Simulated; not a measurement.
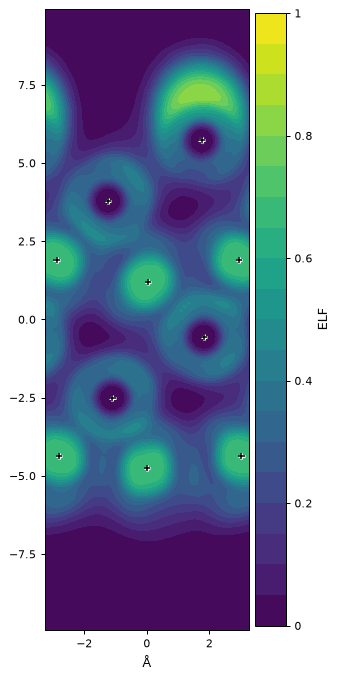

The ELF on a plane through atoms (crosses mark nuclei in the plane).

All numbers below come from DFT PBE, spin-orbit coupling, plane waves, PAW.

Candidates:
A. GePt (slab), a = 3.74 Å, b = 5.83 Å, c = 26.30 Å, α = 90.00°, β = 90.00°, γ = 90.00°. 
B. Bi4Te3, a = 4.51 Å, b = 4.51 Å, c = 43.01 Å, α = 90.00°, β = 90.00°, γ = 120.00°. Space group R-3m.

### Which candidate gave the map?

Candidate A: GePt on the (100) plane of the calculation cell, a cut from vacuum to vacuum, which holds Pt and Ge. Ge–Pt (2.51 Å): the ELF is about 0.45 at the midpoint. Ge–Pt (2.53 Å): the ELF is about 0.40 at the midpoint.

Run times: of two timed runs behind this (PBE single point with spin-orbit coupling), the shorter took 2.6 min of wall time and the longer 34 min, on 8 threads of Arm Neoverse V1 or Arm Neoverse V2. Shared hosts; development build.
